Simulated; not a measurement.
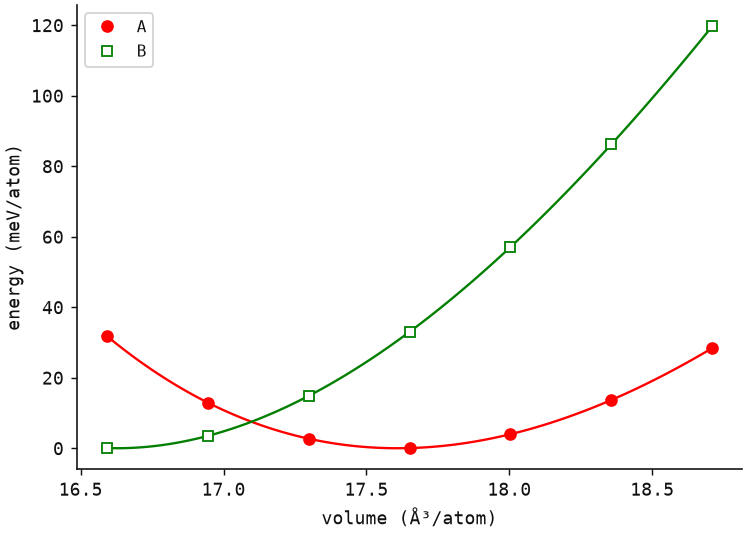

The figure compares two calculations of the energy against volume, each curve from its own zero. The first is for Au, space group Cmcm (No. 63).

The cell holds 2 atoms.

Method: plane-wave DFT, no spin polarisation; energies at scaled volumes of the given cell, shape and fractions fixed, counted from the fit's minimum, third-order Birch-Murnaghan fit. Level: LDA.

k mesh 11×11×6; occupations Fermi–Dirac; smearing width 0.05 eV; potentials built-in PAW; wave cutoff 420 eV; density cutoff 1680 eV.

In the second, the level changes from LDA to r2SCAN. The second calculation uses wave cutoff 500.0 eV.

> Which of A and B is the second calculation, and what did the change do?

A. The equilibrium volume rises from 16.63 to 17.61 Å³/atom (+5.9 %) and the bulk modulus falls from 192 to 152 GPa (−21 %).

For LDA, limits of the calculation: the fit and the printed pressures may not fully agree, or the minimum may lie near the end of the range; spin-orbit coupling left out, heavy elements; the atomic fractions, and in a volume scan the shape, are frozen while scaling, which makes layered, chain and framework solids too stiff.

For r2SCAN, limits of the calculation: spin-orbit coupling left out, heavy elements; the atomic fractions, and in a volume scan the shape, are frozen while scaling, which makes layered, chain and framework solids too stiff.

V0 and the bulk modulus come from third-order Birch–Murnaghan fits.

Wall times with 2 atoms in the input: LDA single point (7 runs), 4.9 to 7.2 s each; r2SCAN single point (7 runs), 8.1 to 13 s each; LDA equation of state, 43 s; r2SCAN equation of state, 66 s. They ran on one thread of Intel Xeon at 2.3 GHz. This isn't a like-for-like benchmark. The hosts were shared, so the times are rough. The program was a development build.
